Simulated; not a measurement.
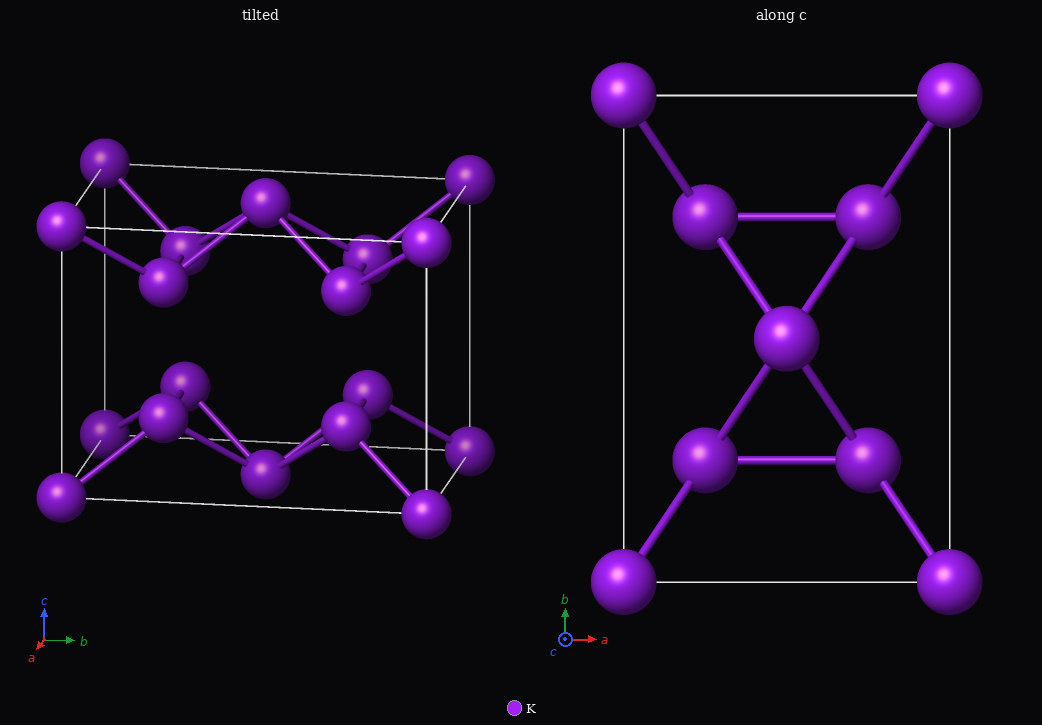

The crystal in a ball-and-stick representation, seen slightly off an axis and along the c axis. The parallelepiped is the conventional unit cell.

Size of the cell: a = 7.402 Å, b = 11.048 Å, c = 8.367 Å, α = 90.00°, β = 90.00°, γ = 90.00°.

The bonds drawn are K–K up to 4.15 Å (cut-off distances).

Question: Give the number of atoms in the outlined cell.

Answer: 10 (potassium), counting shared atoms by their share.

Question: What are the crystal system and the lattice centring?

Answer: Base-centred orthorhombic.

Question: Name the space group.

Answer: Cmmm (No. 65), with K on 8m and K on 2a.

Source of the structure: a structure as deposited in the Crystallography Open Database. Earlier steps of the study, as a rule a relaxation of our own, may have changed the cell and positions, so they can lie some per cent off the listed ones. The program was used for an electronic-structure calculation on it.

Timing: the PBEsol single point behind this (5 atoms in its input) needed 28 s of wall time on one thread of Arm Neoverse V1, with a peak memory of 0.58 GiB. The host was shared, and the program was a development build.
